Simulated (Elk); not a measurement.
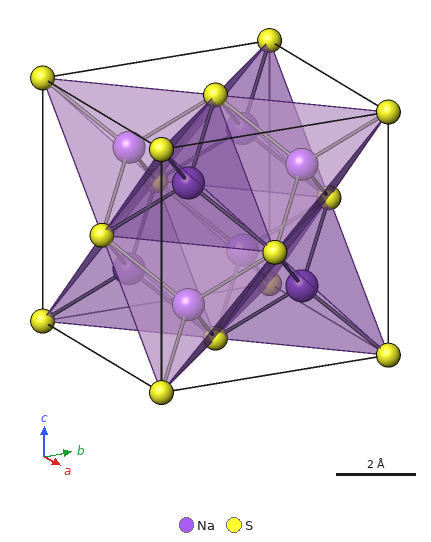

Figure 1. The structure (polyhedral view of the cell 4 times as large as that of the calculation, set on its symmetry axes, seen at an oblique angle; polyhedra are completed across the faces of the cell). An atom can appear more than once, as a periodic image.

**Run report: Na2S, density-of-states calculation**

- system: Na2S (Fm-3m, 3 atoms in the cell)
- method: DFT, LDA (Perdew-Wang), all-electron APW+lo, core hole, Dirac cores, scalar-relativistic bands, no spin polarisation (Elk 11.2.3 (patched build))

The structure derives from an entry of the Crystallography Open Database. It belongs to a series of runs on one base structure; here: hole of 0.25 electron in 1s of atom 1 (Na).

Standard output
```
┌─────────────────────────────────┐
│ Elk code version 11.2.3 started │
└─────────────────────────────────┘

┌──────────────────┐
│ Current task : 0 │
└──────────────────┘

Info(findsymcrys): atomic basis shift (lattice) :
  0.7500000000      0.7500000000      0.7500000000
See GEOMETRY.OUT for new atomic positions

┌───────────────────┐
│ Current task : 10 │
└───────────────────┘

Info(writedos):
 Total density of states written to TDOS.OUT

 Partial density of states written to PDOS_Sss_Aaaaa.OUT
 for all species and atoms

 Spin-quantisation axis :    0.000000000       0.000000000       1.000000000

 Eigenvalues of a random matrix symmetrised with the site
 symmetries in the Yₗₘ basis written to ELMIREP.OUT for all
 species and atoms. Degenerate eigenvalues correspond to
 irreducible representations of each site symmetry group

 Interstitial density of states written to IDOS.OUT

 Fermi energy is at zero in plots

 DOS units are states/Hartree/unit cell

┌──────────────────┐
│ Elk code stopped │
└──────────────────┘
```

INFO.OUT (set-up, first and last loops)
```
┌─────────────────────────┐
│ Elk code version 11.2.3 │
└─────────────────────────┘

All units are atomic (Hartree, Bohr, etc.)

┌─────────────────────────────────────────────────┐
│ Ground-state run starting from atomic densities │
└─────────────────────────────────────────────────┘

Lattice vectors :
   0.000000000       6.186018469       6.186018469
   6.186018469       0.000000000       6.186018469
   6.186018469       6.186018469       0.000000000

Reciprocal lattice vectors :
 -0.5078537462      0.5078537462      0.5078537462
  0.5078537462     -0.5078537462      0.5078537462
  0.5078537462      0.5078537462     -0.5078537462

Unit cell volume      :    473.4385662
Brillouin zone volume :   0.5239332643

Muffin-tin inner radius fraction :   0.1000000000E-01

Nuclei treated as point charges

Species : 1 (Na_h1)
 parameters loaded from : Na_h1.in
 name : sodium
 nuclear charge    :   -11.00000000
 electronic charge :    11.00000000
 atomic mass :    41907.78703
 muffin-tin radius :    2.420000000
 number of radial points in muffin-tin :    597
 inner part over the whole radius :   0.9953561802E-02
 number on inner part of muffin-tin    :    421
 approximate nuclear radius :   0.5574345702E-04
 number of mesh points to nuclear radius :    189
 atomic positions (lattice), magnetic fields (Cartesian) :
  1 :   0.00000000  0.00000000  0.00000000    0.00000000  0.00000000  0.00000000

Species : 2 (Na)
 parameters loaded from : Na.in
 name : sodium
 nuclear charge    :   -11.00000000
 electronic charge :    11.00000000
 atomic mass :    41907.78703
 muffin-tin radius :    2.420000000
 number of radial points in muffin-tin :    597
 inner part over the whole radius :   0.9953561802E-02
 number on inner part of muffin-tin    :    421
 approximate nuclear radius :   0.5574345702E-04
 number of mesh points to nuclear radius :    189
 atomic positions (lattice), magnetic fields (Cartesian) :
  1 :   0.50000000  0.50000000  0.50000000    0.00000000  0.00000000  0.00000000

Species : 3 (S)
 parameters loaded from : S.in
 name : sulphur
 nuclear charge    :   -16.00000000
 electronic charge :    16.00000000
 atomic mass :    58450.91931
 muffin-tin radius :    2.420000000
 number of radial points in muffin-tin :    597
 inner part over the whole radius :   0.9417846376E-02
 number on inner part of muffin-tin    :    421
 approximate nuclear radius :   0.6195814986E-04
 number of mesh points to nuclear radius :    198
 atomic positions (lattice), magnetic fields (Cartesian) :
  1 :   0.75000000  0.75000000  0.75000000    0.00000000  0.00000000  0.00000000

Total number of atoms per unit cell :    3
Total muffin-tin volume :    178.0967367
 ratio of muffin-tin to unit cell volume :   0.3761770786

Spin treatment :
 spin-unpolarised

Number of Bravais lattice symmetries :   48
Number of crystal symmetries         :   24
Crystal has no inversion symmetry
Complex Hermitian eigensolver will be used

k-point grid :      6     6     6
k-point offset :    0.000000000       0.000000000       0.000000000
k-point set is reduced with full crystal symmetry group
Total number of k-points :       22

Muffin-tin radius times maximum |G+k| :    7.000000000
 using average radius
Maximum |G+k| for APW functions       :    2.892561983
Maximum (1/2)|G+k|²                   :    4.183457414
Maximum |G| for potential and density :    12.00000000
Constant for pseudocharge density :    7
 order of it for each species :   14  14  14
 order of it for pair densities of each species (exact exchange by exxq0 0: 14) :   10  10  10
Radial integration step length :    4

G-vector grid sizes :     35    35    35
Number of G-vectors :    13803

Maximum angular momentum used for
 APW functions            :    8
 outer part of muffin-tin :    6
 inner part of muffin-tin :    3

Total nuclear charge    :   -38.00000000
Total core charge       :    13.75000000
Total valence charge    :    24.25000000
Total excess charge     :    0.000000000
Total electronic charge :    38.00000000

Effective Wigner radius, rₛ :    1.438126676

Number of empty states         :     30
Total number of valence states :     43
Total number of core states    :     14

Third-order local-orbitals added for an l without core states : T
Total number of local-orbitals :     57

Exchange-correlation functional :      3     0     0
 Perdew-Wang/Ceperley-Alder, Phys. Rev. B 45, 13244 (1992)
 gradient requirement :    0
 local density approximation (LDA)

Smearing type :    3
 Fermi-Dirac
Smearing width :   0.1000000000E-02
Effective electronic temperature (K) :    315.7750248

Mixing type :    3
 Broyden mixing, J. Phys. A: Math. Gen. 17, L317 (1984)

Kohn-Sham potential initialised from atomic data

┌──────────────────────────────┐
│ Self-consistent loop started │
└──────────────────────────────┘

┌─────────────────┐
│ Loop number : 1 │
└─────────────────┘

Energies :
 Fermi                       :     0.61986198977075E-01
 sum of occupied eigenvalues :     -387.47003223944
 electron kinetic            :      713.61583008319
 core electron kinetic       :      596.67163652760
 Coulomb                     :     -1374.5960689112
 Coulomb potential           :     -1029.5288992791
 nuclear-nuclear             :     -125.74888072163
 electron-nuclear            :     -1471.3590506576
 Hartree                     :      222.51186246804
 Madelung                    :     -859.83161927163
 xc potential                :     -71.556963043559
 exchange                    :     -48.290541458439
 correlation                 :     -2.8884414118743
 electron entropic           :    -0.24203789759499E-04
 total energy                :     -712.15924590208

Charges :
 core                        :    13.75000000
 valence                     :    24.25000000
 interstitial                :    2.394752623
 muffin-tins (core leakage)
  species : 1 (Na_h1)
   atom 1                    :    9.949760519     ( -0.3020578179E-06)
  species : 2 (Na)
   atom 1                    :    10.15134444     ( -0.3452089339E-06)
  species : 3 (S)
   atom 1                    :    15.50414241     (  0.1463772370E-04)
 total in muffin-tins        :    35.60524738
 total calculated charge     :    37.99996369
 total charge                :    38.00000000
 error                       :   0.3630666670E-04

┌─────────────────┐
│ Loop number : 2 │
└─────────────────┘

Energies :
 Fermi                       :     0.62581354492218E-01
 sum of occupied eigenvalues :     -387.43349419593
 electron kinetic            :      712.98345209139
 core electron kinetic       :      596.26527176570
 Coulomb                     :     -1374.5776606947
 Coulomb potential           :     -1029.5492848384
 nuclear-nuclear             :     -125.74888072163
 electron-nuclear            :     -1471.3005811689
 Hartree                     :      222.47180119584
 Madelung                    :     -859.80301827551
 xc potential                :     -70.867661448930
 exchange                    :     -48.287727815900
 correlation                 :     -2.8882793183715
 electron entropic           :    -0.26047969665084E-04
 total energy                :     -712.77024178556

Charges :
 core                        :    13.75000000
 valence                     :    24.25000000
 interstitial                :    2.400941457
 muffin-tins (core leakage)
  species : 1 (Na_h1)
   atom 1                    :    9.950907809     ( -0.3020578170E-06)
  species : 2 (Na)
   atom 1                    :    10.15228773     ( -0.3452089352E-06)
  species : 3 (S)
   atom 1                    :    15.49586301     (  0.1465651720E-04)
 total in muffin-tins        :    35.59905854
 total calculated charge     :    37.99996371
 total charge                :    38.00000000
 error                       :   0.3628563658E-04

RMS change in Kohn-Sham potential (target) :   0.1273653304     (  0.1000000000E-05)
Absolute change in total energy (target)   :   0.6109958835     (  0.1000000000E-04)

[... loops left out ...]

┌──────────────────┐
│ Loop number : 15 │
└──────────────────┘

Energies :
 Fermi                       :     0.12378975798578
 sum of occupied eigenvalues :     -385.02638244565
 electron kinetic            :      712.96677519379
 core electron kinetic       :      596.72150367999
 Coulomb                     :     -1373.9253031707
 Coulomb potential           :     -1030.5727928189
 nuclear-nuclear             :     -125.74888072163
 electron-nuclear            :     -1468.9223077410
 Hartree                     :      220.74588529196
 Madelung                    :     -858.63890676127
 xc potential                :     -67.420364820579
 exchange                    :     -48.169295815314
 correlation                 :     -2.8809392178553
 electron entropic           :    -0.80987133024481E-04
 total energy                :     -712.00884399722

Charges :
 core                        :    13.75000000
 valence                     :    24.25000000
 interstitial                :    2.696614848
 muffin-tins (core leakage)
  species : 1 (Na_h1)
   atom 1                    :    10.00903855     ( -0.3020578163E-06)
  species : 2 (Na)
   atom 1                    :    10.19889425     ( -0.3452089339E-06)
  species : 3 (S)
   atom 1                    :    15.09545235     (  0.1473019717E-04)
 total in muffin-tins        :    35.30338515
 total calculated charge     :    37.99996306
 total charge                :    38.00000000
 error                       :   0.3693935397E-04

RMS change in Kohn-Sham potential (target) :   0.1943865720E-07 (  0.1000000000E-05)
Absolute change in total energy (target)   :   0.1708190666E-05 (  0.1000000000E-04)

Convergence targets achieved

┌──────────────────┐
│ Loop number : 16 │
└──────────────────┘

Energies :
 Fermi                       :     0.12378975808546
 sum of occupied eigenvalues :     -385.02638305588
 electron kinetic            :      712.96677488000
 core electron kinetic       :      596.72150330938
 Coulomb                     :     -1373.9253031268
 Coulomb potential           :     -1030.5727926850
 nuclear-nuclear             :     -125.74888072163
 electron-nuclear            :     -1468.9223077848
 Hartree                     :      220.74588537968
 Madelung                    :     -858.63890678428
 xc potential                :     -67.420365250849
 exchange                    :     -48.169295816765
 correlation                 :     -2.8809392179539
 electron entropic           :    -0.80987075841225E-04
 total energy                :     -712.00884426859

Charges :
 core                        :    13.75000000
 valence                     :    24.25000000
 interstitial                :    2.696614838
 muffin-tins (core leakage)
  species : 1 (Na_h1)
   atom 1                    :    10.00903856     ( -0.3020578170E-06)
  species : 2 (Na)
   atom 1                    :    10.19889426     ( -0.3452089343E-06)
  species : 3 (S)
   atom 1                    :    15.09545234     (  0.1473019681E-04)
 total in muffin-tins        :    35.30338516
 total calculated charge     :    37.99996306
 total charge                :    38.00000000
 error                       :   0.3693935484E-04

┌──────────────────────────────┐
│ Self-consistent loop stopped │
└──────────────────────────────┘

Wrote STATE.OUT
```

File EVALCORE.OUT
```
Species :    1 (Na_h1), atom :    1
 n =  1, l =  0, k =  1 :   -38.49730025

Species :    2 (Na), atom :    1
 n =  1, l =  0, k =  1 :   -37.53854359

Species :    3 (S), atom :    1
 n =  1, l =  0, k =  1 :   -87.77505729
 n =  2, l =  0, k =  1 :   -7.437287926
 n =  2, l =  1, k =  1 :   -5.472846853
 n =  2, l =  1, k =  2 :   -5.426567476
```

File LINENGY.OUT
```
Species : 1 (Na_h1), atom : 1
 APW functions :
  l = 0, energy derivative = 0 :   0.1500000000
  l = 1, energy derivative = 0 :   0.1500000000
  l = 2, energy derivative = 0 :   0.1500000000
  l = 3, energy derivative = 0 :   0.1500000000
  l = 4, energy derivative = 0 :   0.1500000000
  l = 5, energy derivative = 0 :   0.1500000000
  l = 6, energy derivative = 0 :   0.1500000000
  l = 7, energy derivative = 0 :   0.1500000000
  l = 8, energy derivative = 0 :   0.1500000000
 local-orbital functions :
  l.o. = 1, l = 0, energy derivative = 0 :   0.1500000000
  l.o. = 1, l = 0, energy derivative = 1 :   0.1500000000
  l.o. = 2, l = 1, energy derivative = 0 :   0.1500000000
  l.o. = 2, l = 1, energy derivative = 1 :   0.1500000000
  l.o. = 3, l = 0, energy derivative = 0 :   0.1500000000
  l.o. = 3, l = 0, energy derivative = 0 :   -1.998063926
  l.o. = 4, l = 1, energy derivative = 0 :   0.1500000000
  l.o. = 4, l = 1, energy derivative = 0 :  -0.9904316924
  l.o. = 5, l = 2, energy derivative = 0 :   0.3000000000
  l.o. = 5, l = 2, energy derivative = 1 :   0.3000000000
  l.o. = 6, l = 1, energy derivative = 0 :   0.1500000000
  l.o. = 6, l = 1, energy derivative = 1 :   0.1500000000
  l.o. = 6, l = 1, energy derivative = 2 :   0.1500000000
  l.o. = 7, l = 2, energy derivative = 0 :   0.3000000000
  l.o. = 7, l = 2, energy derivative = 1 :   0.3000000000
  l.o. = 7, l = 2, energy derivative = 2 :   0.3000000000

Species : 2 (Na), atom : 1
 APW functions :
  l = 0, energy derivative = 0 :   0.1500000000
  l = 1, energy derivative = 0 :   0.1500000000
  l = 2, energy derivative = 0 :   0.1500000000
  l = 3, energy derivative = 0 :   0.1500000000
  l = 4, energy derivative = 0 :   0.1500000000
  l = 5, energy derivative = 0 :   0.1500000000
  l = 6, energy derivative = 0 :   0.1500000000
  l = 7, energy derivative = 0 :   0.1500000000
  l = 8, energy derivative = 0 :   0.1500000000
 local-orbital functions :
  l.o. = 1, l = 0, energy derivative = 0 :   0.1500000000
  l.o. = 1, l = 0, energy derivative = 1 :   0.1500000000
  l.o. = 2, l = 1, energy derivative = 0 :   0.1500000000
  l.o. = 2, l = 1, energy derivative = 1 :   0.1500000000
  l.o. = 3, l = 0, energy derivative = 0 :   0.1500000000
  l.o. = 3, l = 0, energy derivative = 0 :   -1.830946108
  l.o. = 4, l = 1, energy derivative = 0 :   0.1500000000
  l.o. = 4, l = 1, energy derivative = 0 :  -0.8195448104
  l.o. = 5, l = 2, energy derivative = 0 :   0.3000000000
  l.o. = 5, l = 2, energy derivative = 1 :   0.3000000000
  l.o. = 6, l = 1, energy derivative = 0 :   0.1500000000
  l.o. = 6, l = 1, energy derivative = 1 :   0.1500000000
  l.o. = 6, l = 1, energy derivative = 2 :   0.1500000000
  l.o. = 7, l = 2, energy derivative = 0 :   0.3000000000
  l.o. = 7, l = 2, energy derivative = 1 :   0.3000000000
  l.o. = 7, l = 2, energy derivative = 2 :   0.3000000000

Species : 3 (S), atom : 1
 APW functions :
  l = 0, energy derivative = 0 :   0.1500000000
  l = 1, energy derivative = 0 :   0.1500000000
  l = 2, energy derivative = 0 :   0.1500000000
  l = 3, energy derivative = 0 :   0.1500000000
  l = 4, energy derivative = 0 :   0.1500000000
  l = 5, energy derivative = 0 :   0.1500000000
  l = 6, energy derivative = 0 :   0.1500000000
  l = 7, energy derivative = 0 :   0.1500000000
  l = 8, energy derivative = 0 :   0.1500000000
 local-orbital functions :
  l.o. = 1, l = 0, energy derivative = 0 :   0.1500000000
  l.o. = 1, l = 0, energy derivative = 1 :   0.1500000000
  l.o. = 2, l = 1, energy derivative = 0 :   0.1500000000
  l.o. = 2, l = 1, energy derivative = 1 :   0.1500000000
  l.o. = 3, l = 0, energy derivative = 0 :   0.1500000000
  l.o. = 3, l = 0, energy derivative = 0 :  -0.2701213692
  l.o. = 4, l = 2, energy derivative = 0 :   0.3000000000
  l.o. = 4, l = 2, energy derivative = 1 :   0.3000000000
  l.o. = 5, l = 2, energy derivative = 0 :   0.3000000000
  l.o. = 5, l = 2, energy derivative = 1 :   0.3000000000
  l.o. = 5, l = 2, energy derivative = 2 :   0.3000000000
```

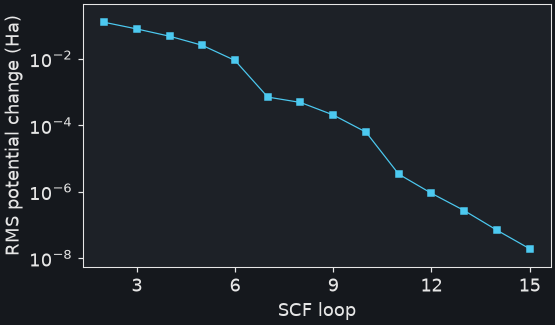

Figure 2. Convergence of the self-consistent field: RMS potential change against the SCF loop. The residual falls at every step.

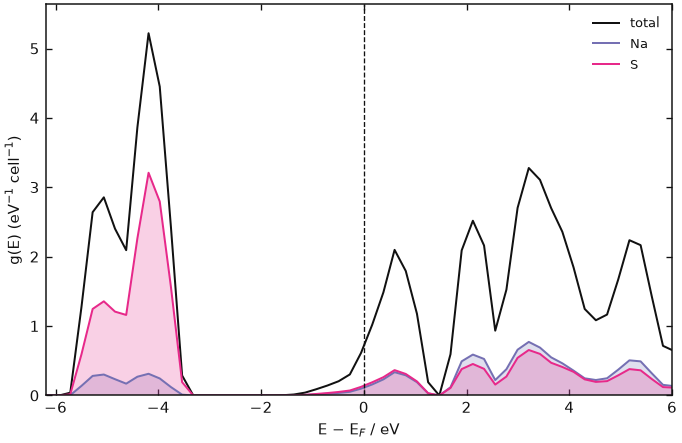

Figure 3. Density of states (resolved by atom and angular momentum inside the muffin-tin spheres), with energies from the Fermi level.

The run was set up as follows.

The input (elk.in)
```
tasks
  0
  10

xctype
  3

rgkmax
  7.0

gmaxvr
  12.0

lmaxapw
  8

lmaxo
  6

lmaxi
  3

nrmtscf
  1.5

nempty
  10

epspot
  1e-06

epsengy
  1e-05

maxscl
  120

lradstp
  4

swidth
  0.001

sppath
  './'

avec
  0.00000000000 6.18601846896 6.18601846896
  6.18601846896 0.00000000000 6.18601846896
  6.18601846896 6.18601846896 0.00000000000

atoms
  3
  'Na_h1.in'
  1
  0.250000000000 0.250000000000 0.250000000000   0.000 0.000 0.000
  'Na.in'
  1
  0.750000000000 0.750000000000 0.750000000000   0.000 0.000 0.000
  'S.in'
  1
  0.000000000000 0.000000000000 0.000000000000   0.000 0.000 0.000

ngridk
  6 6 6

wplot
  150 100 1
  -0.45 0.75
```

Launch command:
```bash
OMP_NUM_THREADS=1 elk
```

Key numbers

| quantity | value |
| --- | --- |
| outcome | converged |
| space group (tolerance 0.01 Å) | Fm-3m (225) |
| total energy | −712.008844 hartree |
| Fermi energy | 0.123790 hartree |
| hardware | 1 thread of Intel Xeon (Granite Rapids), 32 GiB of memory available, shared host |
| wall time | 17 s |
| peak memory | 0.07 GiB |
